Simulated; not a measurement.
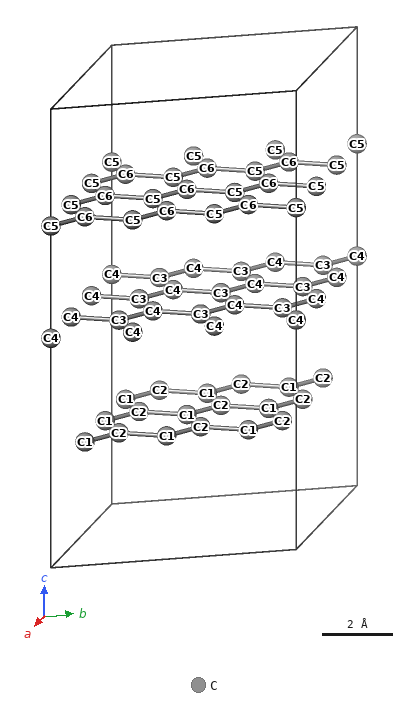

Fig. 1: The structure (ball-and-stick view of the 3 × 3 repeat of the cell, with the vacuum cut short, seen slightly off an axis; atoms are numbered from 1 in the order of the input). An atom can appear more than once, as a periodic image. Near neighbours in the periodic cell (some may lie outside the picture): C has 3 C at 1.42 Å.

**Two runs on C**

System: C (slab, 6 atoms in the cell).
Method of run A: DFT PBE+D3(BJ), scalar-relativistic, plane waves, PAW, no spin polarisation.

The structure derives from an entry of the Crystallography Open Database. Text and figures count atoms from 1; the logs count them from 0 in places.

**Input, run A**
```yaml
crystal:
  lattice:
    - [2.4650495082, 0.0, 0.0]
    - [-1.2325247541, 2.1347954957, 0.0]
    - [0.0, 0.0, 29.9494254249]
  atoms:
    - { symbol: C, position: [0.6666666667, 0.3333333333, 0.1824989828] }
    - { symbol: C, position: [0.3333333333, 0.6666666667, 0.1825262529] }
    - { symbol: C, position: [0.3333333333, 0.6666666667, 0.2953019932] }
    - { symbol: C, position: [0.0, 0.0, 0.2953575899] }
    - { symbol: C, position: [0.0, 0.0, 0.4077486548] }
    - { symbol: C, position: [0.6666666667, 0.3333333333, 0.407804718] }
basis:
  ecutwfc: 420
kpoints:
  mp_grid: { grid: [12, 12, 1] }
hamiltonian:
  xc: pbe
  dispersion: d3bj
scf:
  occupations: { method: gaussian, width: 0.05 }
output:
  forces: true
  stress: true
  eigenvalues: true
efield:
  axis: 3
  dipole_correction: true
  ramp_width: 0.04
```

Launched with:
```bash
dft run input.yaml --threads 2 --pin off --max-ram 5120MiB --backend cpu --events-out ev --progress --plain --runs-dir out
```

Hardware: 2 threads of Intel Xeon (Granite Rapids), 192 GiB of memory available, shared host.

**Output, shortened to warnings, some set-up lines, iterations and results (run A)**
```
Basis set: ecut = 420 eV, 2975 PW (Γ), exchange–correlation on 36×36×432 points (8 copies of the dense FFT grid, shifted against one another)
Symmetry: 6 space group operations
k-points: 19 of 144 (time reversal used)
Initial density: superposition of atomic densities (neutral atoms: chi_scale 0, normalization atom), corrected by the library's trained network
[...]
SCF iter   1: F=—  HF=-1506.380396 eV  |F-HF|=—  |Δ(HF+E_count)|=         —  Δρ=1.80e-3  dr2=5.83e-3  ethr=1.77e-3  p=0.000 e·Å  D=1.08e-4 V/Å  ΔV_dip=-0.00 eV  …
SCF iter   2: F=—  HF=-1506.382039 eV  |F-HF|=—  |Δ(HF+E_count)|=   1.64e-3  Δρ=5.84e-4  dr2=1.95e-3  ethr=2.43e-5  p=-0.000 e·Å  D=-6.80e-5 V/Å  ΔV_dip=0.00 eV  …
SCF iter   3: F=—  HF=-1506.381955 eV  |F-HF|=—  |Δ(HF+E_count)|=   8.43e-5  Δρ=3.46e-4  dr2=9.46e-4  ethr=8.12e-6  p=-0.000 e·Å  D=-4.09e-5 V/Å  ΔV_dip=0.00 eV  …
SCF iter   4: F=—  HF=-1506.381799 eV  |F-HF|=—  |Δ(HF+E_count)|=   1.56e-4  Δρ=1.20e-4  dr2=8.06e-5  ethr=3.94e-6  p=-0.000 e·Å  D=-3.99e-5 V/Å  ΔV_dip=0.00 eV  …
SCF iter   5: F=—  HF=-1506.381828 eV  |F-HF|=—  |Δ(HF+E_count)|=   2.97e-5  Δρ=4.36e-5  dr2=4.52e-6  ethr=3.36e-7  p=-0.000 e·Å  D=-4.22e-5 V/Å  ΔV_dip=0.00 eV  …
SCF iter   6: F=-1506.381831 eV  HF=-1506.381830 eV  |F-HF|=7.71e-7  |Δ(HF+E_count)|=   1.99e-6  Δρ=7.84e-6  dr2=8.07e-8  ethr=4.17e-10  p=-0.000 e·Å  D=-4.04e-5 V/Å  …
SCF 1 converged in 6 iterations: F = -1506.381831 eV  dr2 = 8.07e-8
SCF converged after 6 iterations
Free energy (F): -1506.381831 eV
Harris-Foulkes:  -1506.381830 eV  (|F-HF|=7.71e-7)
Internal energy: -1506.381067 eV  (E = F + TS)
E sigma→0 (E₀):  -1506.381449 eV
Entropy (-TS):   -0.000764 eV (-0.127 meV/atom)
Fermi energy:    -0.486986 eV
Dipole field:    D = -0.000030 V/Å  (p = -0.000026 e·Å, saw-weighted, corrected)
Work function:   Φ+ = 4.2757 eV   Φ− = 4.2748 eV
Levels:          The Fermi level and band energies are counted from a zero that moves with the ramp; work functions are not
--- Per-component energies (eV) ---
  E_band       = -231.027690
  E_kinetic    = 545.462165
  E_local      = -23645.781656  (includes V_loc(G=0)·N_el)
  E_nonlocal   = 163.811838
  E_hartree    = 11551.450705
  E_xc         = -288.009054
  E_vxc        = -356.586635  (∫ρ·V_xc dr)
  E_paw        = -596.066025  (= ΣΔE_a)
  E_vpaw       = -40.823651  (= ΣTr[D̂ρ^β])
  E_aug_tail   = 0.000044  (compensation charges beyond the density's cutoff)
  E_efield     = 0.000000  (sawtooth field / dipole correction)
  E_vefield    = 0.000001  (∫n·V_field dr)
  E_ewald      = 10763.536419
  E_disp       = -0.785504  (pairwise vdW)
  E_smearing   = -0.000764  (= −TS)
  E_closure    = 0.000000  (closes the sum)
  Σ components = -1506.381831   (vs F -1506.381831, Δ=0.00e0)
--- Forces (eV/Å), atoms counted from 1 ---
  atom   1  C      0.00000000     0.00000000     0.00238384
  atom   2  C      0.00000000    -0.00000000     0.00034058
  atom   3  C      0.00000000     0.00000000     0.00030666
  atom   4  C      0.00000000    -0.00000000    -0.00387268
  atom   5  C      0.00000000     0.00000000     0.01558094
  atom   6  C      0.00000000    -0.00000000    -0.01471716
  max |Σ_I F_I| component: 2.22e-5 eV/Å
--- Stress (GPa, compression-positive) ---
        0.044662       0.000000       0.000000
        0.000000       0.044662      -0.000000
        0.000000       0.000000      -0.010861
  P = ⅓ Tr σ = 0.0262 GPa (0.262 kbar)
```

Run B used a changed input.

**The two runs side by side**

```tsv
quantity	run A	run B
outcome	converged	converged
free energy per atom (eV)	−251.0636	−251.0803
gap on the mesh (eV)	0.02	3.59
work function (eV)	4.28	–
largest force (eV/Å)	0.016	0.036
SCF iterations	6	8
irreducible k-points	19	4
plane waves at Γ	2975	2975
wall time (shared host)	1.8 s	0.83 s
```

What was changed in the input?

The change (lines with − go, lines with + come):
```diff
-  mp_grid: { grid: [12, 12, 1] }
+  mp_grid: { grid: [4, 4, 1] }
```

The free energy of run B is 16.7 meV per atom lower, which measures how much it depends on this numerical setting. The gap on the mesh goes from 0.02 to 3.59 eV. The largest force goes from 0.016 to 0.036 eV/Å. The SCF takes 8 iterations against 6. The irreducible k-points go from 19 to 4.

**Output, shortened to warnings, some set-up lines, iterations and results (run B)**
```
Basis set: ecut = 420 eV, 2975 PW (Γ), exchange–correlation on 36×36×432 points (8 copies of the dense FFT grid, shifted against one another)
Symmetry: 6 space group operations
k-points: 4 of 16 (time reversal used)
Initial density: superposition of atomic densities (neutral atoms: chi_scale 0, normalization atom), corrected by the library's trained network
[...]
SCF iter   1: F=—  HF=-1506.481370 eV  |F-HF|=—  |Δ(HF+E_count)|=         —  Δρ=2.19e-3  dr2=7.20e-3  ethr=1.77e-3  p=0.000 e·Å  D=1.08e-4 V/Å  ΔV_dip=-0.00 eV  …
SCF iter   2: F=—  HF=-1506.482035 eV  |F-HF|=—  |Δ(HF+E_count)|=   6.65e-4  Δρ=1.21e-3  dr2=1.86e-3  ethr=3.00e-5  p=0.000 e·Å  D=2.45e-5 V/Å  ΔV_dip=-0.00 eV  …
SCF iter   3: F=—  HF=-1506.481996 eV  |F-HF|=—  |Δ(HF+E_count)|=   3.86e-5  Δρ=2.72e-4  dr2=1.44e-4  ethr=7.74e-6  p=0.000 e·Å  D=2.74e-5 V/Å  ΔV_dip=-0.00 eV  …
SCF iter   4: F=—  HF=-1506.481956 eV  |F-HF|=—  |Δ(HF+E_count)|=   4.01e-5  Δρ=1.00e-4  dr2=9.30e-6  ethr=6.02e-7  p=-0.000 e·Å  D=-1.80e-5 V/Å  ΔV_dip=0.00 eV  …
SCF iter   5: F=—  HF=-1506.481997 eV  |F-HF|=—  |Δ(HF+E_count)|=   4.05e-5  Δρ=5.00e-5  dr2=3.41e-6  ethr=3.88e-8  p=-0.000 e·Å  D=-4.07e-6 V/Å  ΔV_dip=0.00 eV  …
SCF iter   6: F=—  HF=-1506.481997 eV  |F-HF|=—  |Δ(HF+E_count)|=   6.96e-8  Δρ=1.73e-5  dr2=3.90e-7  ethr=1.42e-8  p=-0.000 e·Å  D=-7.34e-6 V/Å  ΔV_dip=0.00 eV  …
SCF iter   7: F=-1506.481996 eV  HF=-1506.481996 eV  |F-HF|=7.13e-8  |Δ(HF+E_count)|=   1.63e-7  Δρ=3.23e-6  dr2=9.94e-9  ethr=4.17e-10  p=-0.000 e·Å  D=-9.67e-6 V/Å  …
SCF iter   8: F=-1506.481996 eV  HF=-1506.481996 eV  |F-HF|=3.49e-10  |Δ(HF+E_count)|=   7.30e-8  Δρ=3.21e-7  dr2=1.01e-10  ethr=4.14e-11  p=-0.000 e·Å  D=-9.97e-6 V/Å  …
SCF 1 converged in 8 iterations: F = -1506.481996 eV  dr2 = 1.01e-10
SCF converged after 8 iterations
an eigenvalue changed by more than its tolerance at an iteration that met the thresholds in force, so the SCF went on 1 time: the last check found none over its tolerance
Free energy (F): -1506.481996 eV
Harris-Foulkes:  -1506.481996 eV  (|F-HF|=3.49e-10)
Internal energy: -1506.481996 eV  (E = F + TS)
E sigma→0 (E₀):  -1506.481996 eV
Fermi energy:    -0.823335 eV
Dipole field:    D = -0.000011 V/Å  (p = -0.000009 e·Å, saw-weighted, corrected)
Work function:   Φ+ = 4.6149 eV   Φ− = 4.6146 eV
Levels:          The Fermi level and band energies are counted from a zero that moves with the ramp; work functions are not
--- Per-component energies (eV) ---
  E_band       = -231.042666
  E_kinetic    = 545.844402
  E_local      = -23646.115968  (includes V_loc(G=0)·N_el)
  E_nonlocal   = 163.611180
  E_hartree    = 11551.540038
  E_xc         = -287.953272
  E_vxc        = -356.516984  (∫ρ·V_xc dr)
  E_paw        = -596.159337  (= ΣΔE_a)
  E_vpaw       = -40.945027  (= ΣTr[D̂ρ^β])
  E_aug_tail   = 0.000045  (compensation charges beyond the density's cutoff)
  E_efield     = 0.000000  (sawtooth field / dipole correction)
  E_vefield    = 0.000000  (∫n·V_field dr)
  E_ewald      = 10763.536419
  E_disp       = -0.785504  (pairwise vdW)
  E_smearing   = -0.000000  (= −TS)
  E_closure    = 0.000000  (closes the sum)
  Σ components = -1506.481996   (vs F -1506.481996, Δ=0.00e0)
--- Forces (eV/Å), atoms counted from 1 ---
  atom   1  C      0.00000000     0.00000000     0.00748294
  atom   2  C      0.00000000    -0.00000000    -0.01958818
  atom   3  C      0.00000000     0.00000000     0.02509267
  atom   4  C      0.00000000    -0.00000000    -0.02894949
  atom   5  C      0.00000000     0.00000000     0.03631313
  atom   6  C      0.00000000    -0.00000000    -0.02034697
  max |Σ_I F_I| component: 4.10e-6 eV/Å
--- Stress (GPa, compression-positive) ---
       -0.270125      -0.000000       0.000000
       -0.000000      -0.270125       0.000000
        0.000000       0.000000       0.092684
  P = ⅓ Tr σ = -0.1492 GPa (-1.492 kbar)
```

For run B: These settings are looser than, or depart from, a standard set-up, so the numbers are not reference values for this system. So coarse a mesh can miss the band edges, so the true gap of this method can be much smaller, or zero.
